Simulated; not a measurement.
# Mg: what the fields show

Input

```
crystal:
  lattice:
    - [3.0762440042, 0.0, 0.0]
    - [-1.5381220021, 2.6641054559, 0.0]
    - [0.0, 0.0, 3.0965426941]
  atoms:
    - { symbol: Mg, position: [0.0, 0.0, 0.5] }
basis:
  ecutwfc: 420
kpoints:
  mp_grid: { grid: [12, 12, 12] }
hamiltonian:
  xc: pbe
scf:
  occupations: { method: gaussian, width: 0.1 }
output:
  forces: true
  stress: true
  eigenvalues: true
  write_density: true
  write_potential: true
  elf: true
  volumetric_format: npy
relax:
  adjacent_minimum: "off"
  f_tol: 0.025
  max_steps: 70
  cell: { stress_tol: 0.12 }
```

Launched as:

```sh
dft run input.yaml --threads 2 --pin off --max-ram 5120MiB --backend cpu --events-out ev --progress --plain --runs-dir out
```

Below, planes, directions and counts refer to the conventional cell (a = 3.09 Å, b = 3.09 Å, c = 3.09 Å, α = 90.00°, β = 90.00°, γ = 120.00°).

The fields are those of the run's last geometry, not of the input's.

Space group P6/mmm; a cell that goes back to a database of computed crystals (as listed there, or changed since), not necessarily the ambient phase.

The calculation used DFT PBE, scalar-relativistic, plane waves, PAW.

The density is the valence pseudo-density of a PAW calculation; it isn't the true density close to the nuclei.

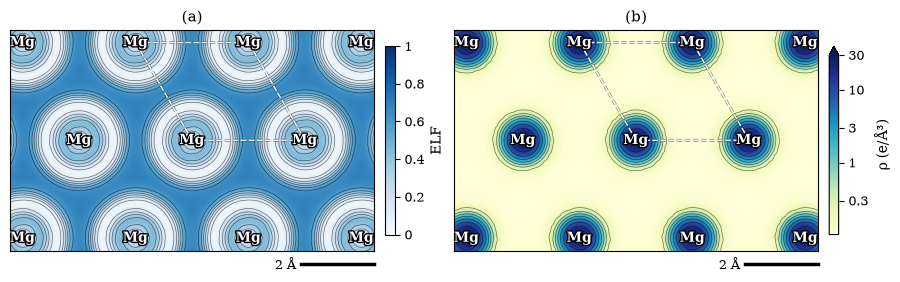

Figure 1. (a) ELF; (b) valence electron density on the (001) plane of the conventional cell.

> What do the fields say about this system?

The section cuts through Mg sites.
Mg–Mg (3.09 Å): ρ at the midpoint is about 0.11 e/Å³; the ELF peaks at about 0.65 between the atoms.
Between the atoms the lowest density in this plane is 0.1 e/Å³.

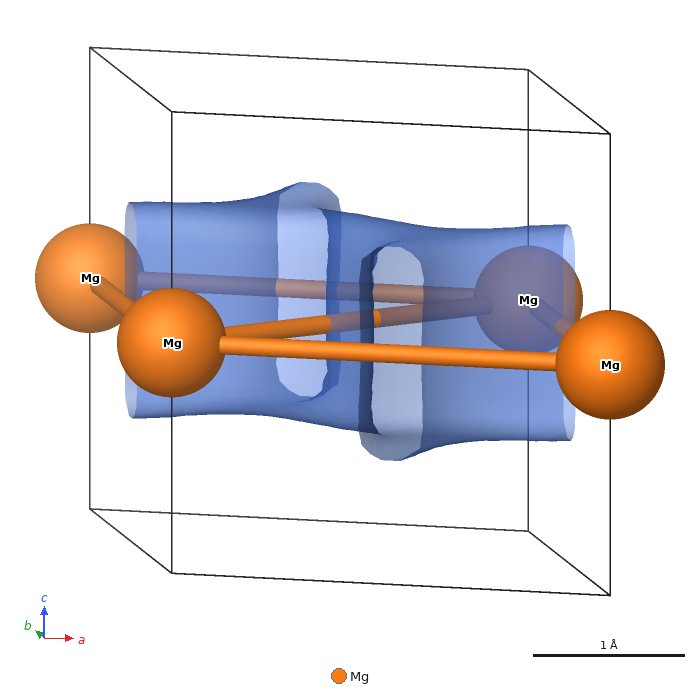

Figure 2. Isosurface of the electron localisation function at 0.55 (blue), seen slightly off an axis. Only the valence region is drawn (cores and ρ < 0.01 e/Å³ removed). Sticks mark near contacts.

> Describe the localisation domains.

The surface consists of sheets that run through the cell in two directions, counted in one cell of 1 atoms. Any copies at cell faces, edges or corners count once. There are no localised bonds or lone pairs at this value.

> Does the calculation make it a metal, or give it a gap?

It is metallic or semimetallic at this level of theory: no gap opens.

The PBE cell relaxation behind this took 3 s (wall time) on 2 threads of Intel Xeon Platinum 8488C (Sapphire Rapids), with a peak memory of 0.34 GiB. The host was shared, and the program was a development build.
